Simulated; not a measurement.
A periodic structure is given below.

```cif
data_structure
_symmetry_space_group_name_H-M 'P 1'
_symmetry_Int_Tables_number 1
_cell_length_a 3.7717
_cell_length_b 6.1217
_cell_length_c 6.1217
_cell_angle_alpha 64.494
_cell_angle_beta 72.058
_cell_angle_gamma 72.058
_cell_volume 118.81
loop_
_atom_site_label
_atom_site_type_symbol
_atom_site_fract_x
_atom_site_fract_y
_atom_site_fract_z
_atom_site_occupancy
Pt1 Pt 0.00000 0.00000 0.00000 1
Pt2 Pt 0.50000 0.50000 0.50000 1
Se1 Se 0.14342 0.53264 0.19677 1
Se2 Se 0.64342 0.03264 0.69677 1
Se3 Se 0.87787 0.46485 0.79564 1
Se4 Se 0.37787 0.96485 0.29564 1
```

Question: What crystal do these data define?

Answer: The compound is PtSe₂. All rotations and mirrors are lost; the group is P1. It is a distorted form of a primitive hexagonal structure, space group P-3m1 (No. 164) within 0.25 Å: cadmium iodide (CdI₂, 1T) type. Atoms per cell: 6 (2 Pt, 4 Se). Pt is linked to six Se in a distorted octahedral arrangement at 2.49 to 2.56 Å. The coordination shell of Se holds three Pt in a trigonal pyramidal arrangement at 2.49 to 2.56 Å. The contacts within bonding distance build PtSe2 layers parallel to (011).

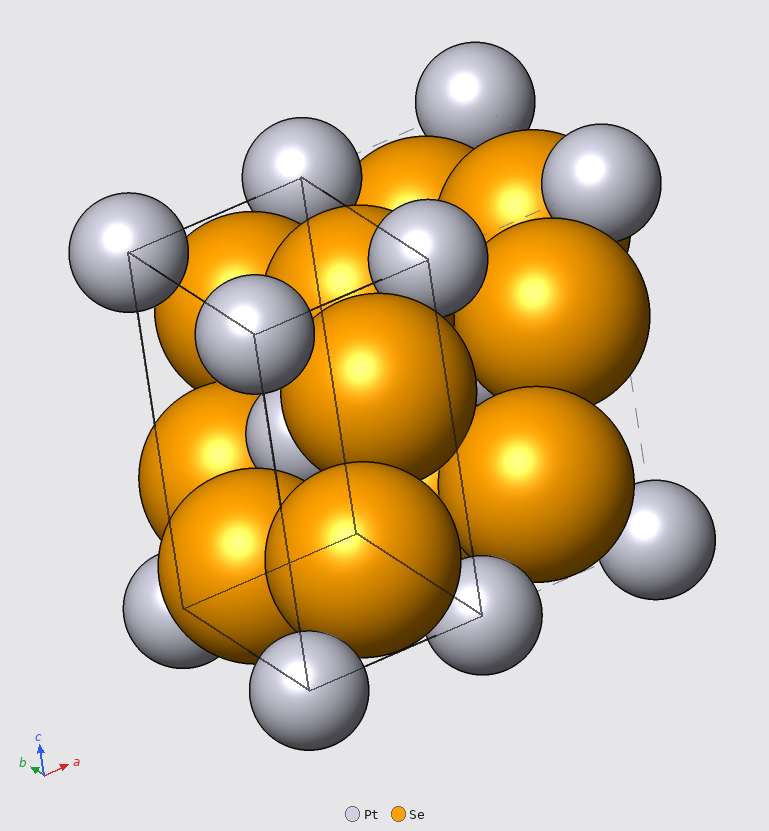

We look at a space-filling model of the crystal slightly off an axis. Shown are 2×1×1 repeats of the unit cell, one of them outlined in solid lines.

Origin of the cell: a structure as deposited in the Crystallography Open Database. The cell was then strained or its atoms displaced on purpose. It was the input of a calculation with the program.

The PBE+D3(BJ) single point behind this (6 atoms in its input) took 60 s on 2 threads of Intel Xeon 6975P-C (Granite Rapids), with a peak memory of 2.3 GiB. The command was `dft run input.yaml --threads 2 --pin off --max-ram 5120MiB --backend cpu --events-out ev --progress --plain --runs-dir out`. The host was shared with other jobs. The program was a development build.
